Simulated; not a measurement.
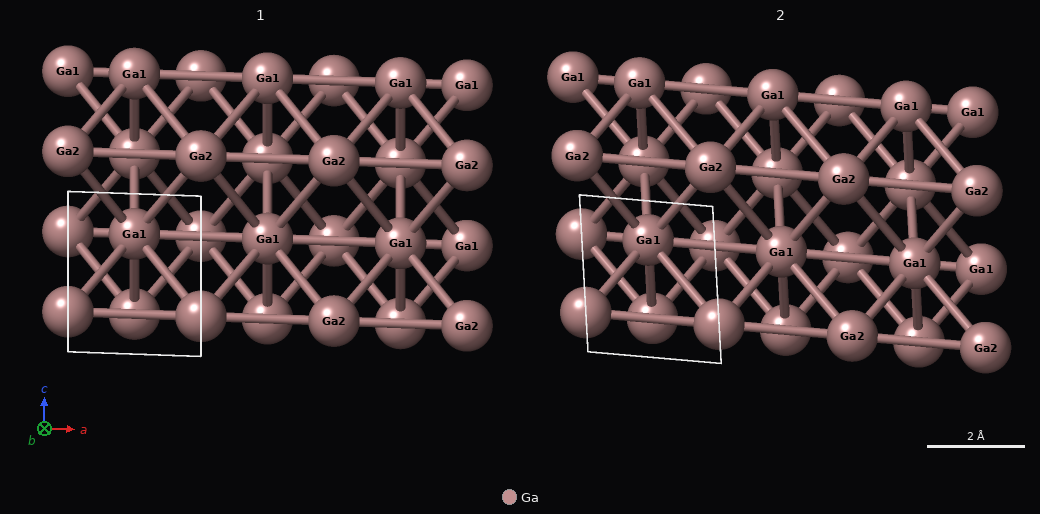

Two geometries of a crystal of Ga (set up in C2/c), drawn at one scale. One is the start of a relaxation, the other its converged end. Style: ball-and-stick. Shown: the conventional cell (2 times the calculation's cell), repeated 3 × 1 × 2 with one cell outlined, along the b axis. Lengths and directions refer to the drawn axes.

All numbers below come from Kohn-Sham DFT of a periodic cell, PBEsol0, built-in PAW. (plane-wave cutoff 420 eV; k-point mesh 5 × 5 × 4; occupations fermi-dirac; smearing width 0.05 eV; no spin polarisation; cell and atoms relaxed; force threshold 0.01 eV/Å; at most 40 steps)

> Which geometry has the lower energy?

Structure 2 is the relaxed one. The run lets cell and atoms move. Over 7 accepted moves (8 points after the start) the energy falls by 46.1 meV per atom. Largest force component: 0.4 eV/Å at the start, 0.00036 eV/Å at the end. Pressure: −2.77 GPa at the start and −0.01 GPa at the end. The SCF was repeated once at an unchanged geometry on a basis and grid sized afresh for the cell, which shifted the energy by 0.7 meV per atom at most. The largest moves relative to the cell, 0.050 Å, are those of Ga1 and Ga2. Ga2 goes along +b. Cell: a 2.766 → 2.779 Å (+0.5 %), b 8.053 → 7.808 Å (−3.0 %), c 3.332 → 3.266 Å (−2.0 %), β 92.0° → 98.1°. Volume −5.4 %. Near-neighbour distances that change, for instance: Ga1–Ga2 2.863 → 2.654 Å, Ga1–Ga2 (another image) 2.920 → 2.886 Å, Ga1–Ga1 2.766 → 2.779 Å, Ga1–Ga2 (another image) 2.688 → 2.697 Å. The space group stays C2/c (No. 15).

Limits of the set-up: the k-point mesh may be coarse for a cell with partly filled bands.

Timing: the PBEsol0 cell relaxation behind this (2 atoms in its input) took 1.9 min of wall time on one NVIDIA H100 GPU, with 2 threads of AMD EPYC 7R13 (Zen 3). The host was shared with other jobs. The program was a development build.
